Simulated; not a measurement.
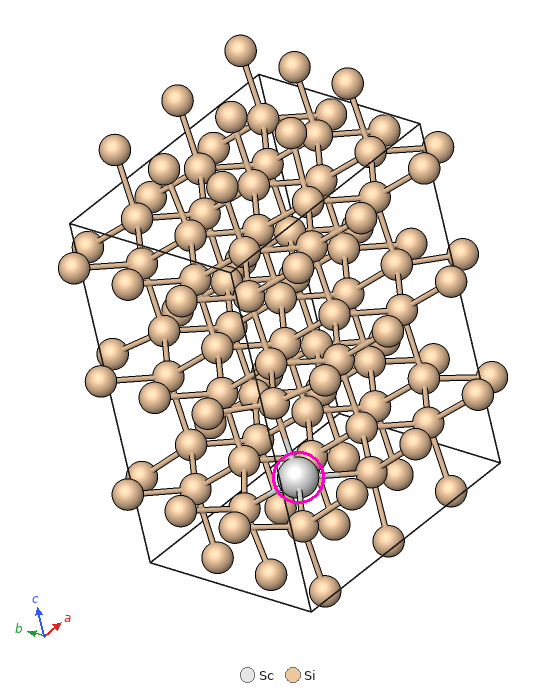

We look at a ball-and-stick model of the crystal slightly off an axis. The lines enclose the simulation cell; boundary atoms appear with their images. Atoms just outside the outline that bond to atoms inside are added.

The composition is ScSi$_{53}$.

Q: What is the topology of the bonding, in broad terms?

A: The bonds build a three-dimensional framework.

Q: Look at the ringed atom: what is it and what does it bond to?

A: It is the only scandium atom in the cell, bonded to four Si in a tetrahedral arrangement.

Q: How highly coordinated are the atoms?

A: Taking the drawn bonds, one finds coordination numbers of Si 4.

It derives from a structure as deposited in the Crystallography Open Database, repeated into a supercell with a point defect put in. The atoms were relaxed in a fixed cell with the program, DFT, PBE, plane-wave PAW, scalar-relativistic.

Cost: the run behind this (54 atoms in its input) took 3.3 min (wall time) on one thread of Arm Neoverse V1, with a peak memory of 1.8 GiB. The host was shared, so the time is rough. The program was a development build.
